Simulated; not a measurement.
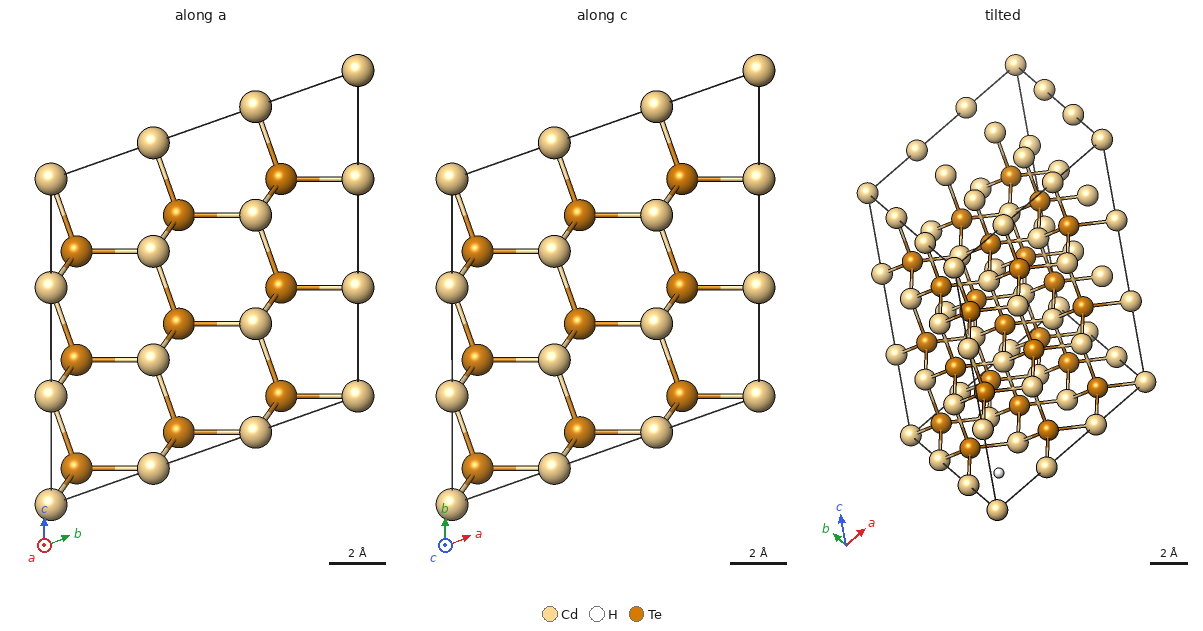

Ball-and-stick drawing of the structure, looking along the a axis, along the c axis and slightly off an axis. The frame is the simulation cell; atoms at its boundary are shown with their periodic copies.

Notes on the structure:

Chemical formula Cd₂₇Te₂₆H. The symmetry is that of F-43m (No. 216), on a face-centred cubic lattice. One cell contains 27 Cd, 26 Te, 1 H, 54 atoms in all. Te is surrounded by four Cd in a tetrahedral arrangement at about 2.8 Å. Counting contacts within bonding distance, the coordination numbers are Cd 3 to 4 (mean 3.9). The bonds build a three-dimensional framework; H atoms get no bond from the drawing's distance rule.

It goes back to a structure as deposited in the Crystallography Open Database, repeated into a supercell with a point defect put in. Earlier steps of the study, as a rule a relaxation of our own, may have changed the cell and positions, so they can lie some per cent off the listed ones. It was the input of a calculation with the program.

A run of the calculation behind this (54 atoms in its input) needed 2.4 min (wall time) on 4 threads of Arm Neoverse V1, with a peak memory of 5.9 GiB. Command: `dft run input.yaml --threads 4 --pin off --max-ram 10240MiB --backend cpu --events-out ev --progress --plain --runs-dir out`. The host was shared, and the program was a development build.
